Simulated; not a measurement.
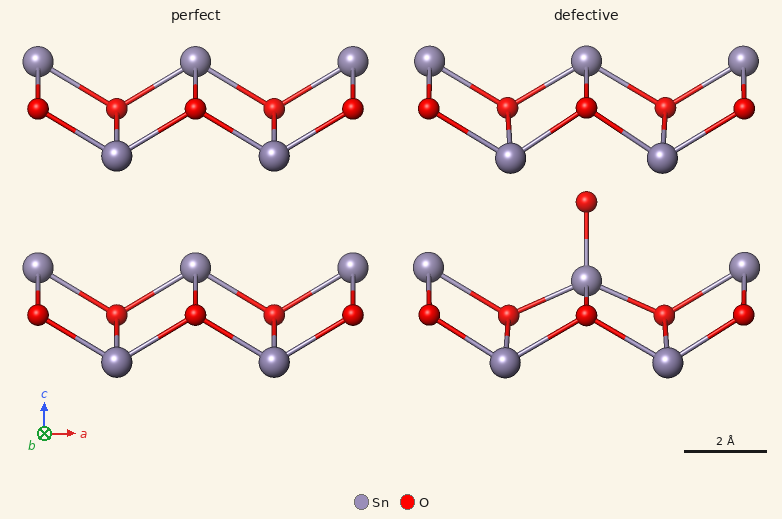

Left: perfect SnO. Right: the same region with one point defect, after relaxing the atoms in a supercell of 32 sites. A ball-and-stick model of the atoms within 6.0 Å of one point, in a slice 5.0 Å thick across the line of sight, seen along the b axis.

These are results of an electronic-structure code, DFT PBE, scalar-relativistic, plane waves, PAW, not measurements. Settings: plane-wave cutoff 420 eV; k-point mesh 3 × 3 × 3; occupations gaussian; smearing width 0.02 eV; no spin polarisation. The cell is small and the k-mesh coarse, so the numbers are rough. The axes drawn are those of the host's conventional cell.

Question: What kind of defect was made?

Answer: An extra oxygen atom is put between the host's atoms (an interstitial).

The charge state of the cell is 0.

Question: How does the lattice respond?

Answer: The O atom starts with 6 Sn at 2.43 to 2.75 Å, 4 O at 2.43 Å around its place and ends with 1 Sn at 1.94 Å. Of the host's atoms, a tin atom moves furthest from its site, by 0.32 Å. The O atom itself moves 0.81 Å from where it was put. Relaxing the atoms from the host's sites lowers the energy by 2.72 eV. At a tolerance of 0.02 Å the relaxed supercell has space group I4mm.

Wall times, where recorded: PBE single point (32 atoms), 25 s; PBE relaxation (33 atoms), 6.1 min. They ran on 4 threads of Intel Xeon at 2.5 GHz (Skylake/Cascade Lake). Each time covers all that its run computed. The machines were shared, and the program was a development build.
